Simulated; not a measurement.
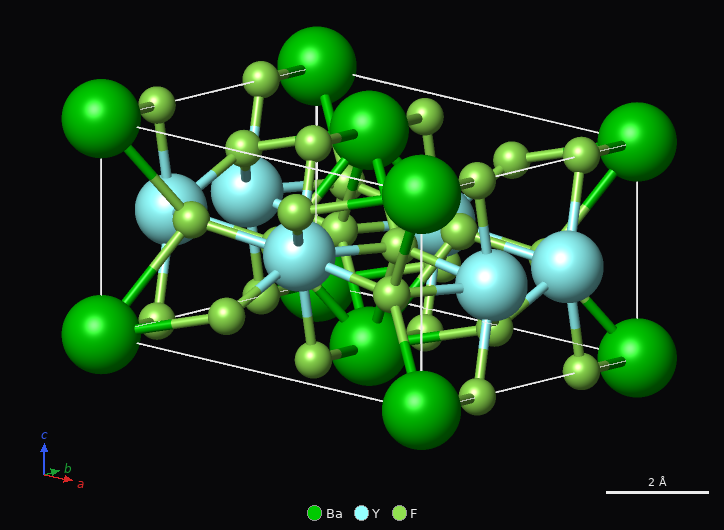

The image is a ball-and-stick drawing of a crystal, viewed slightly off an axis. The lines enclose the conventional unit cell; boundary atoms appear with their images.

Pairs joined by sticks: Ba–F up to 3.52 Å, F–Y up to 2.86 Å (cut-off distances).

The composition is BaY₂F₈.

Give the coordination environment of Y.

Answer. Each Y has eight F at about 2.2 to 2.3 Å.

In how many dimensions do the bonds extend?

Answer. The bonds build a three-dimensional framework.

It goes back to a structure listed in the Materials Project. Earlier steps of the study may have refined or changed the cell and positions. The program was used for an electronic-structure calculation on it.

Timing: the run behind this (11 atoms in its input) took 56 s (wall time) on one NVIDIA H100 GPU, with 2 threads of AMD EPYC 7R13 (Zen 3). The host was shared, and the program was a development build.
